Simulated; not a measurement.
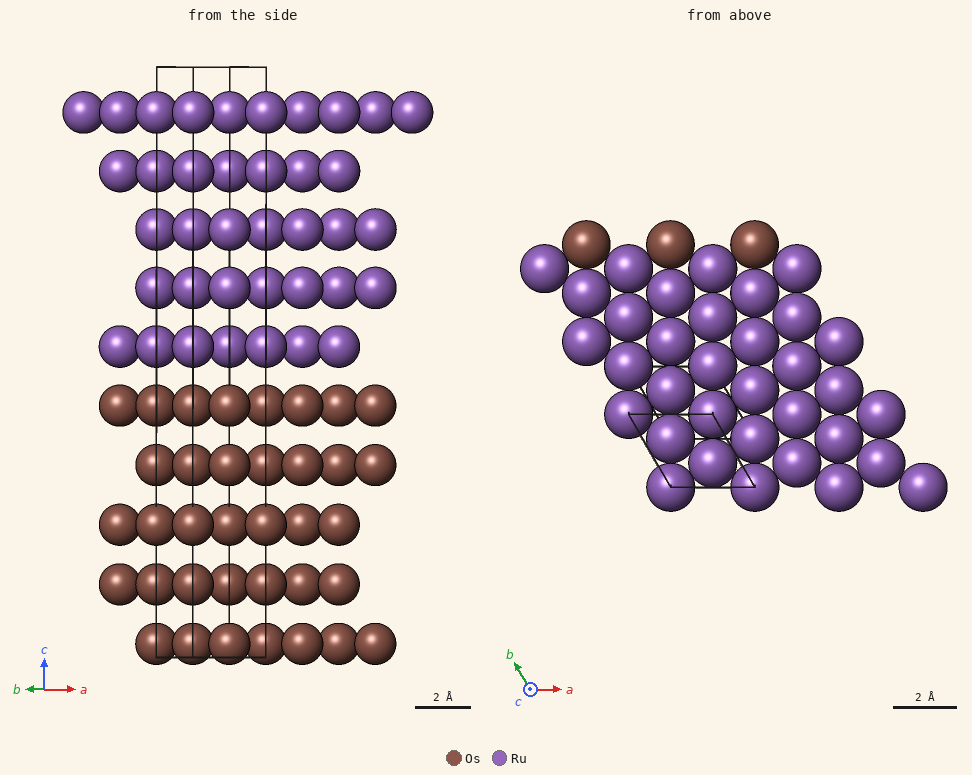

A spheres-only picture of a periodic stack of two materials, seen from the side and from above; the box is the simulation cell in a reduced setting, and 3×3 cells are drawn in the plane (a layer on the cell's face shows at both ends).

> Which materials form the stack, and in what orientation?

Os (1 1 1) (Fm-3m, 5 atoms) and Ru (1 1 1) (Fm-3m, 5 atoms).

> Give the in-plane cell and the period of the stack.

The in-plane vectors are 2.70 and 2.70 Å long, those of Os, to which Ru is strained; the stack repeats after 21.9 Å.

The atoms and the stacking vector were relaxed with the program, DFT PBEsol, scalar-relativistic, plane waves, PAW, the in-plane cell held. The two parents, named as they started, are listed structures, not always the stable forms, and thin layers can change their stacking on relaxation.

The PBEsol cell relaxation behind this (10 atoms in its input) took 2 min of wall time on 2 threads (processor not recorded). The program was a development build.
